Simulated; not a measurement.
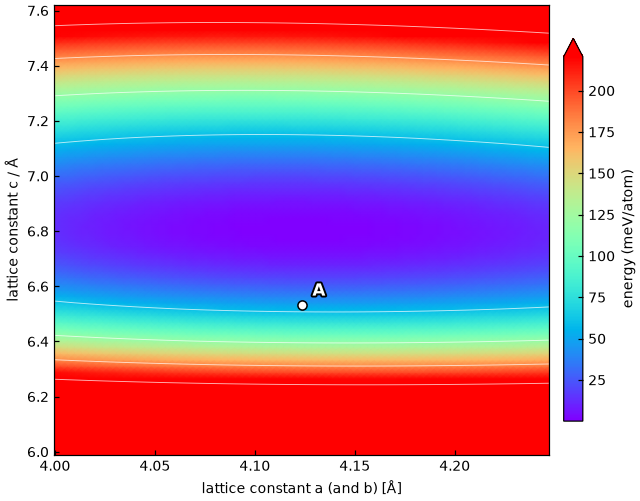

SrC2 (I4/mmm, No. 139; 3 atoms in the cell). The energy is mapped over the lattice constants a and c of the conventional cell. The first coordinate is: lattice constant a (and b); the second: lattice constant c. Nothing is relaxed (fractional coordinates fixed). The grid has 7 × 7 points. Points are written as (first, second). Energies: meV/atom, counted from the lowest grid point. Level of theory: DFT PBE, scalar-relativistic, plane waves, PAW. Settings: cutoff 520 eV, k-mesh 10×10×10, gaussian smearing 0.05 eV, no spin polarisation.

The picture shows a smooth colour map with a few white contour lines, one colour for all values above the top of the scale, the point A. Between grid points the surface is interpolated.

> Is A at rest? If not, where is it pushed?

A, at (4.123 Å, 6.533 Å), is not a stationary point. The computed force is nearly zero along lattice constant a (and b) and 390 meV/atom for each Å towards larger values of lattice constant c.

Cost: the run behind this (3 atoms in its input) took 4.4 min (wall time) on one thread of Arm Neoverse V2. Command: `dft run input.yaml --threads 1 --pin off --max-ram 2048MiB --backend cpu --events-out ev --progress --plain --runs-dir out`. The host was shared, so the time is rough. The program was a development build.
